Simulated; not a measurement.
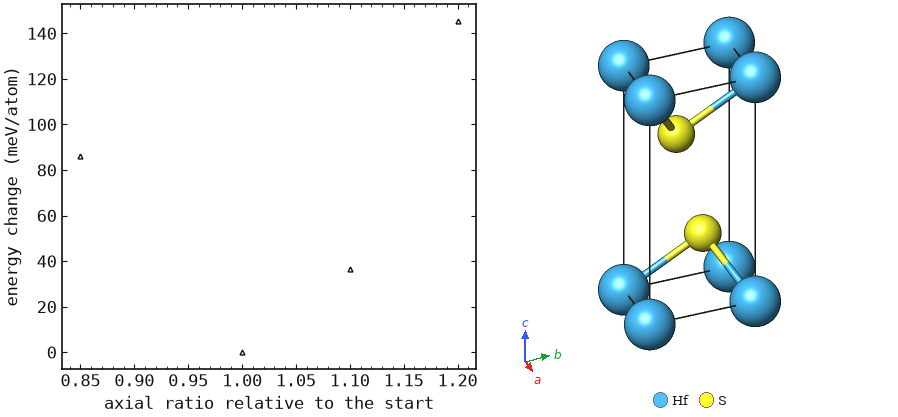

Plotted: energy change against relative axial ratio for HfS₂, space group P-3m1 (No. 164). The cell is drawn beside the plot.

Starting cell:
```xyz
3
Lattice="3.6397 0.0000 0.0000 -1.8198 3.1520 0.0000 0.0000 0.0000 6.0556" Properties=species:S:1:pos:R:3 pbc="T T T"
Hf    0.0000    0.0000    0.0000
S     1.8198    1.0507    4.6262
S     0.0000    2.1014    1.4294
```

How it was computed, with an electronic-structure code: deformation of a crystal at fixed volume, lengths along the axis scaled against those across it, fractional coordinates fixed, by plane-wave density functional theory with PAW datasets, free energies less that of the undisturbed cell; scalar-relativistic. Level: r2SCAN, no spin polarisation.

```json
{"setting": "wave cutoff", "value": "500 eV"}
{"setting": "k mesh", "value": "9×9×6"}
{"setting": "occupations", "value": "Gaussian"}
{"setting": "smearing width", "value": "0.05 eV"}
{"setting": "k shift", "value": "(0, 0, 0) (mesh steps)"}
{"setting": "start", "value": "as given"}
{"setting": "path", "value": "axial"}
{"setting": "axis direction", "value": "(0, 0, 1) (Cartesian unit vector)"}
```

The point at relative axial ratio 0.92 is left out of the plot. What does the calculation give there?

| axial ratio relative to the start | energy change (meV/atom) |
| --- | --- |
| 0.92 | 24 |

Limits of the calculation: odd k mesh can miss points on the zone edge; reference crystal is not relaxed; the atomic fractions, and in a volume scan the shape, are frozen while scaling, which makes layered, chain and framework solids too stiff.

Run times: 5 of the runs behind this (r2SCAN single point; inputs of 3 atoms) took 13 to 17 s of wall time each (median 14 s), on one thread (processor not recorded). The program was a development build.
